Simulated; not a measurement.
System: Be₂C, space group Fm-3m (No. 225).

The given structure:
```
CELL_PARAMETERS angstrom
0.00000 2.16500 2.16500
2.16500 0.00000 2.16500
2.16500 2.16500 0.00000
ATOMIC_POSITIONS crystal
C 0.00000 0.00000 0.00000
Be 0.75000 0.75000 0.75000
Be 0.25000 0.25000 0.25000
```

How it was computed, with an electronic-structure code: plane-wave DFT, no spin polarisation; energies at scaled volumes of the given cell, shape and fractions fixed, counted from the fit's minimum, third-order Birch-Murnaghan fit. Level: PBEsol.

```
       setting        value
        k mesh     11×11×11
   occupations  Fermi–Dirac
smearing width      0.05 eV
    potentials   built-in PAW
   wave cutoff       420 eV
density cutoff      1680 eV
```

Describe the result: the energy and pressure against volume. The volume takes the values 6.3593, 6.4946, 6.6299, 6.7652, 6.9005, 7.0358, 7.1711 Å³/atom.

A third-order Birch–Murnaghan fit gives V0 = 6.67 Å³/atom, B0 = 206 GPa and B′ = 3.5. The energy is 10.32 meV/atom at volume 6.3593 Å³/atom and 21.26 meV/atom at 7.1711 Å³/atom; the lowest computed point is at volume 6.6299 Å³/atom (0.20 meV/atom). The pressure falls from 10.85 GPa at volume 6.3593 Å³/atom to −13.02 GPa at 7.1711 Å³/atom, and changes sign near 6.68 Å³/atom.

```tsv
volume (Å³/atom)	energy (meV/atom)	pressure (GPa)
6.3593	10.32	10.85
6.4946	3.25	5.92
6.6299	0.20	1.41
6.7652	0.77	-2.70
6.9005	4.65	-6.45
7.0358	11.58	-9.88
7.1711	21.26	-13.02
```

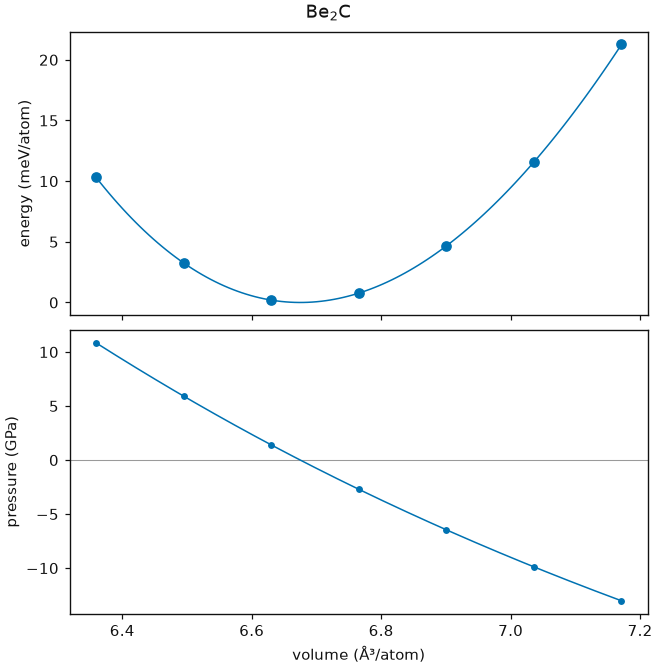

Run time: the PBEsol equation of state behind this (3 atoms in its input) needed 3.7 s of wall time on 2 threads of AMD EPYC 7B13 (Zen 3). The host was shared, and the program was a development build.
